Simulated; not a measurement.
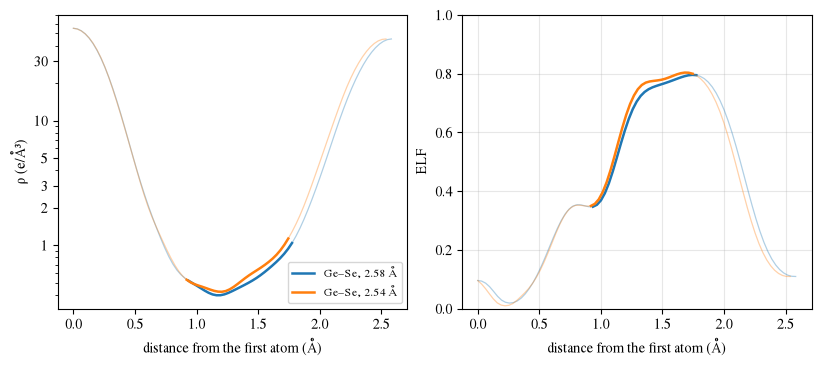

Figure. GeSe. Valence electron density and electron localisation function along straight lines between neighbouring atoms. Thin, pale parts lie inside the atomic spheres.

Space group Pnma; computed pressure about 3 GPa in this cell; the program warned that the cutoff is below the recommended one.

Computed with Kohn-Sham DFT of a periodic cell, PBE, built-in PAW.

The density is the valence pseudo-density of a PAW calculation; it isn't the true density close to the nuclei.

> Compare the contacts.

Ge–Se (2.58 Å): the density is about 0.43 e/Å³ at the midpoint; the ELF is about 0.70 at the midpoint.
Ge–Se (2.54 Å): ρ at the midpoint is about 0.44 e/Å³; the ELF is about 0.75 at the midpoint.

The PBE single point behind this (8 atoms in its input) took 8.6 s on 2 threads of Arm Neoverse V1, with a peak memory of 0.48 GiB. The host was shared, and the program was a development build.
